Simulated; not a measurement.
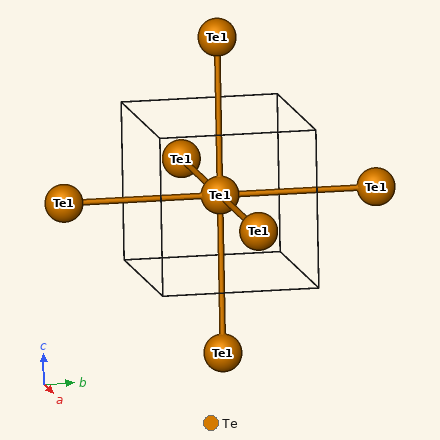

The system is Te (R-3m, No. 166; 1 atom in the cell); the picture shows the reference structure. The energy is mapped over volume and the cell's shape. First axis: volume per atom. Second axis: c/a of the conventional cell. Nothing is relaxed (symmetry fixes all fractional coordinates). The grid has 7 × 7 points. Points are written as (first, second). All energies are given in meV/atom relative to the relaxed crystal. Level of theory: DFT PBEsol, scalar-relativistic, plane waves, PAW. Settings: cutoff 420 eV, k-mesh 15×15×15, gaussian smearing 0.15 eV, no spin polarisation.

Its coordinates:

```
CELL_PARAMETERS angstrom
2.25061 1.29939 1.77682
-2.25061 1.29939 1.77682
0.00000 -2.59878 1.77682
ATOMIC_POSITIONS crystal
Te 0.50000 0.50000 0.50000
```

The input of one point:

```yaml
crystal:
  lattice:
    - [2.2108940252, 1.2764602606, 1.8412325441]
    - [-2.2108940252, 1.2764602606, 1.8412325441]
    - [0.0, -2.5529205211, 1.8412325442]
  atoms:
    - { symbol: Te, position: [0.5, 0.5, 0.5] }
basis:
  ecutwfc: 420
kpoints:
  mp_grid: { grid: [15, 15, 15] }
hamiltonian:
  xc: pbesol
  pseudopotentials: { kind: paw }
scf:
  occupations: { method: gaussian, width: 0.15 }
output:
  forces: true
  stress: true
  eigenvalues: true
```

Range: volume per atom from 28.68 to 33.67 Å³; c/a of the conventional cell from 1.093 to 1.283.

Predict the map.

The lowest grid point is at (31.18 Å³, 1.249), 0.0 meV/atom from the relaxed crystal. The highest grid point, (28.68 Å³, 1.216), lies 43.6 meV/atom above the lowest.

| c/a of the conventional cell ↓, volume per atom → | 28.68 | 29.51 | 30.35 | 31.18 | 32.01 | 32.84 | 33.67 |
| --- | --- | --- | --- | --- | --- | --- | --- |
| 1.283 | 42.0 | 17.6 | 4.1 | 0.1 | 4.2 | 15.1 | 32.1 |
| 1.249 | 43.2 | 18.3 | 4.4 | 0.0 | 3.6 | 14.2 | 30.8 |
| 1.216 | 43.6 | 18.6 | 4.5 | 0.0 | 3.5 | 14.1 | 30.6 |
| 1.184 | 42.7 | 18.0 | 4.3 | 0.0 | 3.8 | 14.6 | 31.3 |
| 1.153 | 41.2 | 17.1 | 4.0 | 0.3 | 4.6 | 15.9 | 33.0 |
| 1.123 | 39.1 | 16.1 | 3.8 | 1.0 | 6.0 | 18.0 | 35.7 |
| 1.093 | 36.5 | 14.8 | 3.8 | 2.0 | 8.1 | 20.9 | 39.6 |

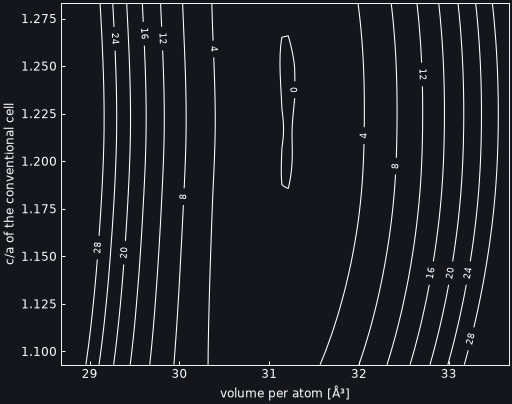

Drawn: contour lines labelled in meV/atom (none above 28). Between grid points the surface is interpolated.

Each point was launched as `dft run input.yaml --threads 1 --pin off --max-ram 2048MiB --backend cpu --events-out ev --progress --plain --runs-dir out`. Time for the 49 points that were run: 10 min on 1 thread of Arm Neoverse N1, on a shared host.
